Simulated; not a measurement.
Phonon calculation, with input and output: Ta2N

Ta2N (P-31m, 9 atoms in the cell), computed with DFT LDA, scalar-relativistic, plane waves, PAW, no spin polarisation.

The structure derives from a Materials Project entry. It belongs to a series of runs on one base structure; here: phonon dispersion, density of states and thermodynamics. Figures and captions count atoms from 1; the log counts them from 0 in places.

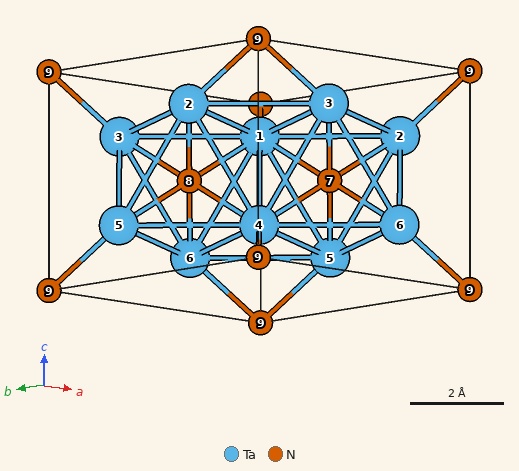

**Figure 1.** The input geometry (ball-and-stick view of the cell of the calculation, seen at an oblique angle; atoms are numbered from 1 in the order of the input). An atom can appear more than once, as a periodic image.

Input:
```yaml
crystal:
  lattice:
    - [5.2289405946, 0.0, 0.0]
    - [-2.6144702973, 4.5283953898, 0.0]
    - [0.0, 0.0, 4.8859305241]
  atoms:
    - { symbol: Ta, position: [0.6669978863, 0.6669978863, 0.7525760536] }
    - { symbol: Ta, position: [0.0, 0.3330021137, 0.7525760536] }
    - { symbol: Ta, position: [0.3330021137, 0.0, 0.7525760536] }
    - { symbol: Ta, position: [0.3330021137, 0.3330021137, 0.2474239464] }
    - { symbol: Ta, position: [0.0, 0.6669978863, 0.2474239464] }
    - { symbol: Ta, position: [0.6669978863, 0.0, 0.2474239464] }
    - { symbol: "N", position: [0.6666666667, 0.3333333333, 0.5] }
    - { symbol: "N", position: [0.3333333333, 0.6666666667, 0.5] }
    - { symbol: "N", position: [0.0, 0.0, 0.0] }
basis:
  ecutwfc: 420
kpoints:
  mp_grid: { grid: [12, 12, 8] }
hamiltonian:
  xc: lda
scf:
  occupations: { method: fermi_dirac, width: 0.15 }
output:
  eigenvalues: true
phonons:
  method: dfpt
  eigenvectors: true
  qmesh: [2, 2, 2]
  temperatures: { t_max: 1000, t_step: 100 }
  qpath:
    path:
      - [[0.0, 0.0, 0.0], [0.5, 0.0, 0.0], [0.33333333, 0.33333333, 0.0], [0.0, 0.0, 0.0], [0.0, 0.0, 0.5], [0.5, 0.0, 0.5], [0.33333333, 0.33333333, 0.5], [0.0, 0.0, 0.5]]
      - [[0.5, 0.0, 0.5], [0.5, 0.0, 0.0]]
      - [[0.33333333, 0.33333333, 0.5], [0.33333333, 0.33333333, 0.0], [0.33333333, 0.33333333, -0.5]]
    npoints: 8
```

Hardware: 4 threads of Intel Xeon (Granite Rapids), 32 GiB of memory available, shared host.

Run as:
```bash
dft run input.yaml --threads 4 --pin off --max-ram 12288MiB --backend cpu --events-out ev --progress --plain --runs-dir out
```

Output:
```
band count auto-derived: 57 (N_el = 93.0; filled up to band 47; 56 by the electrons, moments and atoms)
Engine: dft, x86_64-unknown-linux-gnu
Pseudopotentials: kind: paw
Pseudopotential: Ta, paw, valence charge 13, recommended cutoff 420 eV (normal), Ta.paw
Pseudopotential: N, paw, valence charge 5, recommended cutoff 420 eV (normal), N.paw
Functional definition: SPW92
  exchange = slater_x
  correlation = pw_c
Crystal: 9 atoms, lattice volume = 115.693 Å³
Basis set: ecut = 420 eV, 2255 PW (Γ), exchange–correlation on 72×72×72 points (8 copies of the dense FFT grid, shifted against one another)
Bands: 57, of which v1, the nominal top of the filled ones, is band 47 counted from 1 (46 counted from 0)
Symmetry: 12 space group operations
k-points: 131 of 1152
Non-local potential: Ta, projectors of the file, l = 0: 3, l = 1: 2, l = 2: 2, l = 3: 1
Non-local potential: N, projectors of the file, l = 0: 2, l = 1: 2, l = 2: 1
PAW form: soft (Blöchl's): semilocal exchange-correlation on the pseudo side does not see the compensation charge
PAW frozen core: Ta, regenerated for the run's functional, and the local potential with it (the file was generated under x = pbe(κ = 0.804, μ = 0.2195149727645171), c = pbe(β = 0.06672455060314922))
PAW frozen core: N, regenerated for the run's functional, and the local potential with it (the file was generated under x = pbe(κ = 0.804, μ = 0.2195149727645171), c = pbe(β = 0.06672455060314922))
PAW one-centre angular grid: Ta, 590 points (default); XC on 64 Gauss nodes
PAW one-centre angular grid: N, 110 points (default); XC on 64 Gauss nodes
Initial density: superposition of atomic densities (neutral atoms: chi_scale 0, normalization atom), corrected by the library's trained network
Initial wavefunctions: pseudopotential atomic-orbital guess
Functional: x = slater, c = lda
SCF iter   1: F=—  HF=-59227.271407 eV  |F-HF|=—  |Δ(HF+E_count)|=         —  Δρ=9.67e-3  dr2=1.03e-1  ethr=1.77e-3  ⟨swp⟩=5.9  Hψ=28763  notcnv=0
preconditioner: auto → Kerker (q_TF=auto, 2.631 Å⁻¹)  [metal: Δε(μ)=0.009 eV  Ē_g=8.194 eV  σ=0.150 eV  W_gap=0.01  n_scr=28 (ndim 8)  ℏωp=23.2 eV  f_vac=0.000  D(μ)=3.23/eV (n_scr^D=20)]
SCF iter   2: F=—  HF=-59227.252224 eV  |F-HF|=—  |Δ(HF+E_count)|=   1.92e-2  Δρ=5.07e-3  dr2=2.94e-2  ethr=1.11e-4  ⟨swp⟩=2.1  Hψ=10329  notcnv=0
SCF iter   3: F=—  HF=-59227.245941 eV  |F-HF|=—  |Δ(HF+E_count)|=   6.28e-3  Δρ=2.01e-3  dr2=5.76e-3  ethr=3.16e-5  ⟨swp⟩=2.0  Hψ=8670  notcnv=0
SCF iter   4: F=—  HF=-59227.244331 eV  |F-HF|=—  |Δ(HF+E_count)|=   1.61e-3  Δρ=3.79e-4  dr2=2.16e-4  ethr=6.19e-6  ⟨swp⟩=2.0  Hψ=10326  notcnv=0
SCF iter   5: F=—  HF=-59227.244283 eV  |F-HF|=—  |Δ(HF+E_count)|=   4.79e-5  Δρ=1.21e-4  dr2=1.46e-5  ethr=2.32e-7  ⟨swp⟩=2.0  Hψ=10465  notcnv=0
SCF iter   6: F=—  HF=-59227.244277 eV  |F-HF|=—  |Δ(HF+E_count)|=   5.69e-6  Δρ=3.57e-5  dr2=1.33e-6  ethr=1.57e-8  ⟨swp⟩=2.0  Hψ=10591  notcnv=0
SCF iter   7: F=—  HF=-59227.244277 eV  |F-HF|=—  |Δ(HF+E_count)|=   5.87e-7  Δρ=7.16e-6  dr2=6.43e-8  ethr=1.43e-9  ⟨swp⟩=2.0  Hψ=10453  notcnv=0
SCF iter   8: F=—  HF=-59227.244277 eV  |F-HF|=—  |Δ(HF+E_count)|=   2.08e-8  Δρ=1.22e-6  dr2=1.69e-9  ethr=6.92e-11  ⟨swp⟩=2.0  Hψ=9915  notcnv=0
SCF iter   9: F=—  HF=-59227.244277 eV  |F-HF|=—  |Δ(HF+E_count)|=  4.51e-10  Δρ=1.62e-7  dr2=5.39e-11  ethr=1.82e-12  ⟨swp⟩=2.0  Hψ=10434  notcnv=0
SCF iter  10: F=-59227.244277 eV  HF=-59227.244277 eV  |F-HF|=7.28e-12  |Δ(HF+E_count)|=  7.28e-12  Δρ=2.65e-8  dr2=1.52e-12  ethr=1.00e-12  ⟨swp⟩=7.5  Hψ=34409  notcnv=0
SCF 1 converged in 10 iterations: F = -59227.244277 eV  dr2 = 1.52e-12
  greatest PAW one-centre occupation: 1.000 electrons in one spin orbital (limit 2), on the Ta atom at site 5 (counted from 0), in its partial waves of l = 0
```

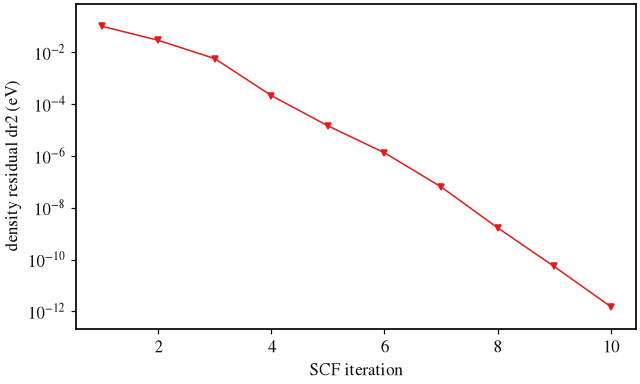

**Figure 2.** Convergence of the self-consistent field: density residual dr2 against the SCF iteration. The residual falls at every step.

```
phonons: the bands overlap, so this run is a metal and interpolates without the dipole-dipole term. If the crystal is really an insulator or semiconductor, its LO-TO splitting is missing
NSCF: frozen V_eff on 131 k-points
NSCF: frozen V_eff on 580 k-points
DFPT response loops at q = (0, 0, 0) (fractional): preconditioner auto → Kerker (q_TF=auto, 2.631 Å⁻¹) (partly filled bands, converged f_vac=0.000); β = 1.00, the filter's whole step (`scf.mixing.beta` (0.50) is not read by the response loops under this deck's `scf.mixing.preconditioner`; to damp them name `kerker` or `kerker_dos`, under which they read `scf.mixing.beta`, and type it under 1.00, their step now; both keys bind the ground state too); Broyden in place of MSR1
NSCF: frozen V_eff on 1160 k-points
DFPT response loops at q = (0, 0, -0.5) (fractional): mixed as the last ones told, above
NSCF: frozen V_eff on 1160 k-points
DFPT response loops at q = (0, -0.5, 0) (fractional): mixed as the last ones told, above
NSCF: frozen V_eff on 1160 k-points
DFPT response loops at q = (0, -0.5, -0.5) (fractional): mixed as the last ones told, above
SCF converged after 10 iterations
Free energy (F): -59227.244277 eV
Harris-Foulkes:  -59227.244277 eV  (|F-HF|=7.28e-12)
Internal energy: -59227.001959 eV  (E = F + TS)
E sigma→0 (E₀):  -59227.123118 eV
Entropy (-TS):   -0.242318 eV (-26.924 meV/atom)
Fermi energy:    20.280031 eV
--- Per-component energies (eV) ---
  E_band       = -459.398229
  E_kinetic    = 2611.346176
  E_local      = -3551.570635  (includes V_loc(G=0)·N_el)
  E_nonlocal   = 263.431390
  E_hartree    = 1227.290382
  E_xc         = -1488.124563
  E_vxc        = -1463.545173  (∫ρ·V_xc dr)
  E_paw        = -49251.188576  (= ΣΔE_a)
  E_vpaw       = -773.642043  (= ΣTr[D̂ρ^β])
  E_aug_tail   = 0.001300  (compensation charges beyond the density's cutoff)
  E_ewald      = -9039.980983
  E_core_change = 1.793549  (= ΣΔE_core)
  E_smearing   = -0.242318  (= −TS)
  E_closure    = 0.000000  (closes the sum)
  Σ components = -59227.244277   (vs F -59227.244277, Δ=0.00e0)
--- Band table (eV; the first three rows and the last of 131) ---
  k-point 0: bands = ["-47.9658", "-47.8772", "-47.8604", "-47.8604", "-47.8598", "-47.8598", "-15.3836", "-14.9503", "-14.7585", "-14.7585", "-14.7436", "-14.7436", "-14.7044", "-14.6018", "-14.5642", "-14.4563", "-14.4563", "-14.4404", "-14.4404", "-14.1446", "-14.1446", "-14.0304", "-14.0304", "-13.9869", "2.4943", "4.0250", "4.7297", "11.5273", "12.9588", "12.9588", "13.1977", "13.1977", "13.8922", "13.8922", "13.9979", "14.2498", "14.3257", "17.0743", "17.6000", "17.6000", "18.2792", "18.2792", "18.7427", "19.4085", "19.8086", "19.8086", "19.9174", "20.1570", "20.1570", "21.0149", "21.0149", "22.1018", "22.1018", "23.3134", "23.5212", "23.9671", "23.9671"]
  k-point 1: bands = ["-47.9624", "-47.8806", "-47.8607", "-47.8607", "-47.8595", "-47.8595", "-15.3492", "-14.9368", "-14.8643", "-14.8643", "-14.6870", "-14.6705", "-14.6705", "-14.6235", "-14.5788", "-14.5057", "-14.5057", "-14.3623", "-14.3623", "-14.1360", "-14.1360", "-14.0308", "-14.0308", "-14.0256", "2.5800", "4.0327", "4.6461", "11.5839", "12.4871", "12.4871", "13.5685", "13.5685", "13.8344", "13.9693", "13.9693", "13.9771", "14.8404", "17.1622", "17.6833", "17.6833", "18.2709", "18.2709", "18.6713", "19.2936", "19.5540", "19.5540", "19.8918", "20.3827", "20.3827", "21.2487", "21.2487", "22.0241", "22.0241", "22.8846", "23.5734", "23.8790", "23.8790"]
  k-point 2: bands = ["-47.9529", "-47.8902", "-47.8611", "-47.8611", "-47.8592", "-47.8592", "-15.2521", "-14.9638", "-14.9638", "-14.8984", "-14.6960", "-14.6941", "-14.6941", "-14.6270", "-14.6200", "-14.4636", "-14.4636", "-14.2936", "-14.2936", "-14.1306", "-14.1158", "-14.1158", "-14.0288", "-14.0288", "2.8224", "4.0512", "4.4086", "11.7400", "12.0105", "12.0105", "13.4453", "13.5793", "13.5793", "13.9276", "14.3811", "14.3811", "15.5311", "17.3988", "17.8496", "17.8496", "18.3073", "18.3073", "18.5145", "18.9864", "19.2221", "19.2221", "19.6669", "20.7078", "20.7078", "21.7427", "21.7427", "21.9862", "21.9862", "22.1039", "23.4366", "23.4366", "23.7530"]
  k-point 130: bands = ["-47.9043", "-47.9043", "-47.9043", "-47.8577", "-47.8567", "-47.8567", "-15.0950", "-15.0950", "-15.0169", "-14.7848", "-14.6834", "-14.6834", "-14.6610", "-14.6610", "-14.6335", "-14.4141", "-14.3465", "-14.3465", "-14.2934", "-14.2934", "-14.2004", "-14.0836", "-14.0307", "-14.0307", "3.7510", "3.7510", "3.8034", "11.7080", "11.9504", "11.9504", "13.4892", "13.4892", "14.0507", "14.2077", "14.4651", "14.4651", "16.0410", "16.4187", "16.4187", "16.7966", "17.3686", "17.3686", "18.4446", "18.4446", "18.8198", "20.3643", "20.3643", "21.0471", "22.0463", "22.4913", "22.4913", "22.9409", "22.9409", "23.0198", "23.8311", "23.8311", "23.9152"]
--- Phonons (Γ-DFPT): 6 representative perturbations + reference (Σ response iterations 20) ---
  ASR residual: 6.919e-4 → 0.000e0 eV/Å²; symmetrization residual: 4.747e-6 eV/Å²
  ASR residual per site (eV/Å²): 6.92e-4 6.92e-4 6.92e-4 6.92e-4 6.92e-4 6.92e-4 1.20e-4 1.20e-4 9.18e-5
  Γ frequencies (cm⁻¹): 0.00 0.00 0.00 115.69 115.69 151.06 151.06 157.42 157.42 164.57 164.65 166.53 177.01 177.01 179.83 179.83 201.80 247.40 568.14 568.14 611.83 616.38 616.99 616.99 625.21 646.34 646.34
--- Phonons (arbitrary-q DFPT): 4 irreducible q on the 2×2×2 mesh ---
  q = [0.0000, 0.0000, 0.0000] (star 1, of the zone-centre solve; hermiticity 4.66e-7, symmetrization 8.50e-9): -0.00 0.00 0.00 115.69 115.69 151.06 151.06 157.42 157.42 164.57 164.65 166.53 177.01 177.01 179.83 179.83 201.80 247.40 568.14 568.14 611.83 616.38 616.99 616.99 625.21 646.34 646.34
  q = [0.0000, 0.0000, -0.5000] (star 1, 6 solved perturbations in 1802 linear systems a pass and spin channel, the states on 580 of 1152 k-point pairs; hermiticity 3.36e-7, symmetrization 3.34e-8): 71.73 71.73 96.35 96.35 139.37 139.37 148.78 155.35 156.17 156.17 173.46 173.46 173.58 191.34 191.34 194.38 197.09 198.04 589.70 589.70 608.21 608.21 608.57 626.10 633.76 633.76 636.50
  q = [0.0000, -0.5000, 0.0000] (star 3, 12 solved perturbations in 4620 linear systems a pass and spin channel, the states on 580 of 1152 k-point pairs; hermiticity 6.52e-6, symmetrization 2.89e-6): 91.16 99.32 113.08 120.15 124.98 134.86 143.76 146.95 149.06 156.91 163.92 166.40 174.14 174.42 187.66 191.07 206.44 227.20 589.69 593.17 601.46 606.96 609.40 611.48 617.20 646.77 652.88
  q = [0.0000, -0.5000, -0.5000] (star 3, 12 solved perturbations in 4620 linear systems a pass and spin channel, the states on 580 of 1152 k-point pairs; hermiticity 1.11e-5, symmetrization 5.55e-6): 103.34 110.38 113.95 124.50 128.57 130.01 136.43 139.69 141.26 141.28 147.63 157.87 172.77 178.06 184.12 206.54 220.26 220.49 595.93 597.40 597.83 604.67 605.26 611.78 622.07 636.69 649.26
  sum rule: each row above includes the acoustic sum rule's correction from the zone centre's row sums; it moved no ω² by more than (1.53 cm⁻¹)²
  mesh force constants: q→R imaginary residual 1.74e-17; ASR residual 6.919e-4 → 0.000e0 eV/Å²; symmetrization residual 7.105e-15 eV/Å²
  interpolated dispersion: 83 rows × 27 modes
  density of states and harmonic sums: on the 14×14×14 q-mesh, interpolated from the force constants of a 2×2×2 supercell (no non-analytic term)
  largest difference from the sums on the solved wave vectors: F 8.86e-2 eV, S 1.21e-4 and C_V 3.22e-5 eV/K
  zero-point energy: 0.512469 eV/cell   skipped modes (ω ≤ 0): 3   left out of the sums: 4.05e-5 of the cell's modes: C_V's classical limit lies that fraction below 3 k_B per atom; for a crystal, a wire or a layer, F and S can be off by more, and a phonons.interpolated_qmesh denser along its periods is the remedy for the sampling
```

File phthermo.tsv:
```
# format = dft-phthermo/1
# interpolated_qmesh = 14 14 14
# force_constants_supercell = 2 2 2
# non_analytic_term = not included (the non-analytic LO-TO correction is not applied to the interpolated dynamical matrix; polar crystals: no LO-TO splitting at GAMMA, and LO and other optical branches, acoustic branches and sound speeds, and with them the density of states and the thermodynamics, can be off between the wave vectors that the force constants were sampled on, most near GAMMA; a larger extent of the force constants narrows that region and is not shown to mend the acoustic slopes)
# zero_point_energy_ev = 5.1246915316e-1
# n_skipped_modes = 3
# share_of_modes_left_out = 4.0492387431e-5
# rigid_motions_known_by = geometry
# t_k	f_vib_ev	s_ev_per_k	c_v_ev_per_k
0.0000	5.1246915316e-1	0.0000000000e0	0.0000000000e0
100.0000	4.8978250567e-1	6.8137169195e-4	1.0599618656e-3
200.0000	3.7346075577e-1	1.5995888725e-3	1.5854870335e-3
300.0000	1.7695581099e-1	2.3026717045e-3	1.8745005892e-3
400.0000	-8.2450708799e-2	2.8661597716e-3	2.0350452731e-3
500.0000	-3.9300293810e-1	3.3310098130e-3	2.1266698980e-3
600.0000	-7.4626862476e-1	3.7240509594e-3	2.1822092211e-3
700.0000	-1.1360265668e0	4.0633106391e-3	2.2179122727e-3
800.0000	-1.5575538938e0	4.3611456553e-3	2.2420428497e-3
900.0000	-2.0071675156e0	4.6262569926e-3	2.2590429445e-3
1000.0000	-2.4819262782e0	4.8649450686e-3	2.2714379524e-3
```

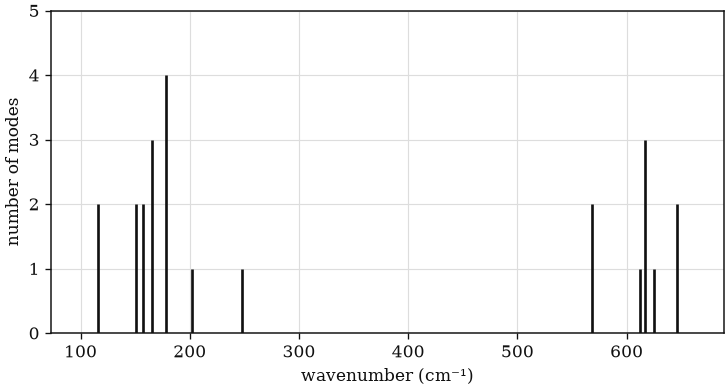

**Figure 3.** Optical phonons at the zone centre (no LO–TO term); neighbouring modes closer than 3 cm⁻¹ are counted in one stick. 24 modes from 116 to 646 cm⁻¹, none imaginary.

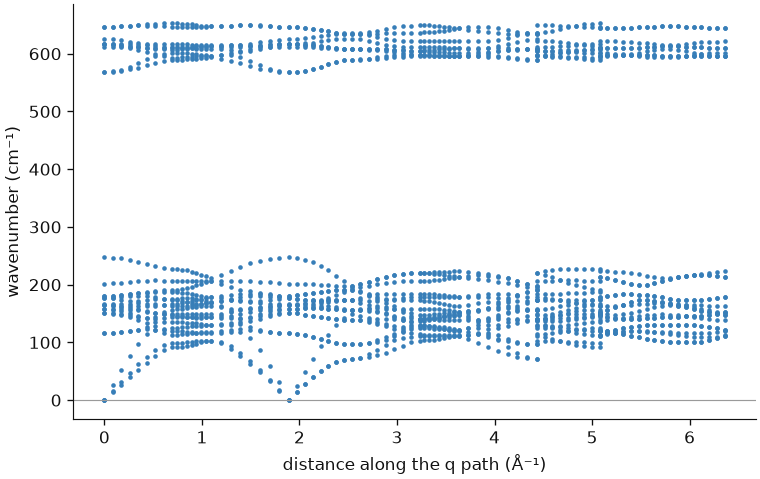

**Figure 4.** Phonon frequencies along the path of the input (imaginary ones negative). The highest is 653 cm⁻¹; no branch is clearly imaginary on this path.

Key numbers:

```json
{"quantity": "outcome", "value": "converged"}
{"quantity": "space group (tolerance 0.01 Å)", "value": "P-31m (162)"}
{"quantity": "electrons treated", "value": "93"}
{"quantity": "free energy", "value": "−59227.2443 eV"}
{"quantity": "Fermi energy", "value": "20.280 eV"}
{"quantity": "gap on the k-point mesh", "value": "none (metallic)"}
{"quantity": "wall time", "value": "24 min (CPU time 1.5 h)"}
{"quantity": "peak memory", "value": "7.4 GiB"}
```

Notes:

Results are sensitive to the k-point mesh. Spin–orbit coupling is left out, which matters for Ta. The cell holds an odd number of electrons but the run has no spin polarisation.
